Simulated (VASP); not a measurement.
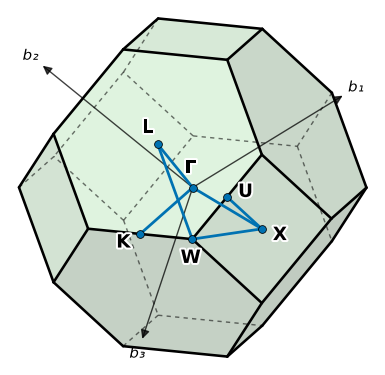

The figure shows the first Brillouin zone with its special points and a band path. Crystal: AlAs, coordinates from a relaxation with VASP Kohn-Sham DFT of a periodic cell, RPBE with D3, spin-orbit coupling, VASP PAW PBE potentials, recommended (VASP). All values are computed from the atomic coordinates in the standard setting (tolerance 0.002 Å).

Labels and path follow the convention of Hinuma et al. (2017), as computed by seekpath; the arrows show the directions of the reciprocal primitive vectors b₁, b₂, b₃.

Q: Which Bravais lattice has this zone?

A: A face-centred cubic lattice (cF; extended symbol cF2). The zone is a truncated octahedron in its combinatorial type: 14 faces (6 with 4 edges, 8 with 6 edges), 36 edges, 24 vertices.

Q: In which order does the conventional band path visit the special points?

A: Γ–X–U | K–Γ–L–W–X

Timing: the RPBE+D3 cell relaxation with spin-orbit coupling behind this (2 atoms in its input) took 50 s (wall time) on one MPI rank of Intel Xeon 6975P-C (Granite Rapids). Command: `mpirun -np 1 vasp_ncl > vasp.out`. The host was shared, so the time is rough.
